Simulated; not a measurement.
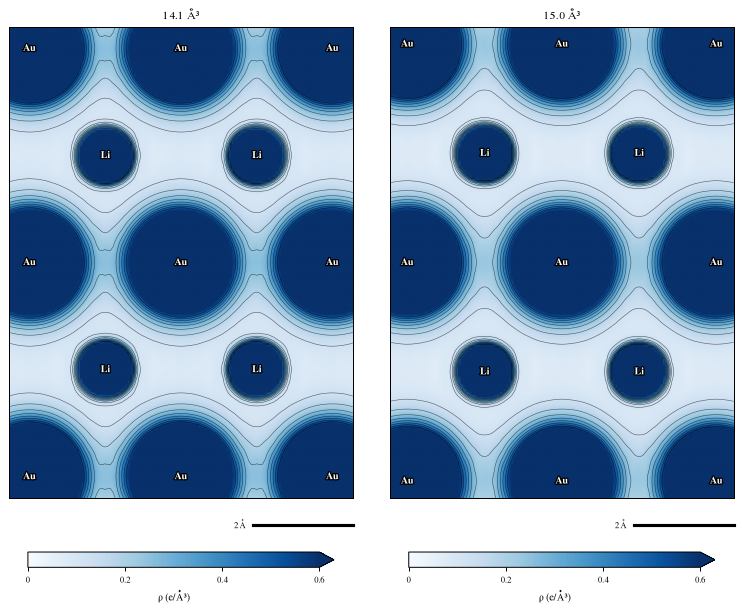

LiAu. The valence pseudo-density of cells scaled evenly to different volumes (given per atom above each panel), on the (011̄) plane of each (indices in the axes of the cell below), at one length scale and on one colour scale.

A structure from a database of computed crystals, not necessarily the ambient phase.

Method: Kohn-Sham DFT of a periodic cell, PBE, built-in PAW.

In a PAW calculation such maps are meaningful between the atoms, not at the nuclei.

The largest cell:

```yaml
crystal:
  lattice:
    - [3.10437, 0.00000, 0.00000]
    - [0.00000, 3.10437, 0.00000]
    - [0.00000, 0.00000, 3.10437]
  atoms:
    - { symbol: Au, position: [0.50000, 0.50000, 0.50000] }
    - { symbol: Li, position: [0.00000, 0.00000, 0.00000] }
```

| volume (Å³/atom) | Li–Au contact in the plane (Å) | ρ at its midpoint (e/Å³) | pressure (GPa) | 
| --- | --- | --- | --- |
| 14.08 | 2.635 | 0.257 | 5.9 | 
| 14.37 | 2.653 | ? | ? | 
| 14.96 | 2.688 | 0.233 | 1.4 | 

### What values belong in the row with question marks?

Over the known rows ln ρ falls by 1.85 per Å of Li–Au distance (the line through the two), which gives 0.249 e/Å³ at 2.653 Å; the calculation gives 0.248 e/Å³. For the pressure, a straight line in volume between the neighbouring rows gives 4.4 GPa; the calculation gives 4.2.

Time and hardware: 3 timed runs behind this (PBE single point; inputs of 2 atoms) took 1.3 to 1.6 s of wall time each, on 2 threads of Intel Xeon at 2.7 GHz. Launch command: `dft run input.yaml --threads 2 --pin off --max-ram 5120MiB --backend cpu --events-out ev --progress --plain --runs-dir out`. The hosts were shared, so the times are rough. The program was a development build.
